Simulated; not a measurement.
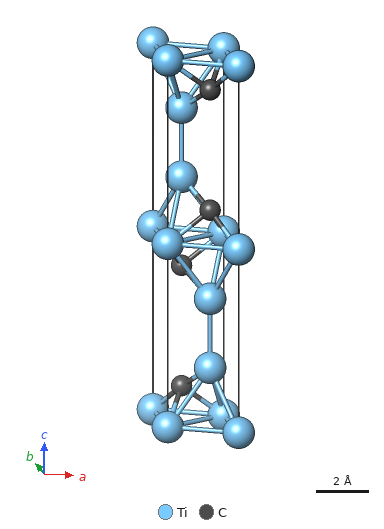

Drawn in the ball-and-stick manner and seen slightly off an axis. Thin lines show the conventional unit cell, with boundary atoms drawn in all their periodic places. Cell: a = 2.911 Å, b = 2.911 Å, c = 14.741 Å, α = 90.00°, β = 90.00°, γ = 120.00°.

- Its composition is Ti3C2.
- The atoms follow space group P6_3/mmc (No. 194); the Bravais lattice is primitive hexagonal.
- It has 10 atoms to the cell (6 Ti, 4 C).
- Numbers of contacts at bonding distance: Ti 13 to 18 (mean 14.7) and C 6.

The cell started as a structure listed in the Materials Project. The cell was then strained or its atoms displaced on purpose. The program was used for an electronic-structure calculation on it.

At this level of theory the run's own cell isn't at rest (compressed, at 34 GPa and force components up to 2.0 eV/Å), so its distances can differ from those at equilibrium, the more so the softer the solid.

The r2SCAN single point behind this (10 atoms in its input) took 24 s on 2 threads of AMD EPYC 7R43 (Zen 3), with a peak memory of 0.88 GiB. The host was shared, and the program was a development build.
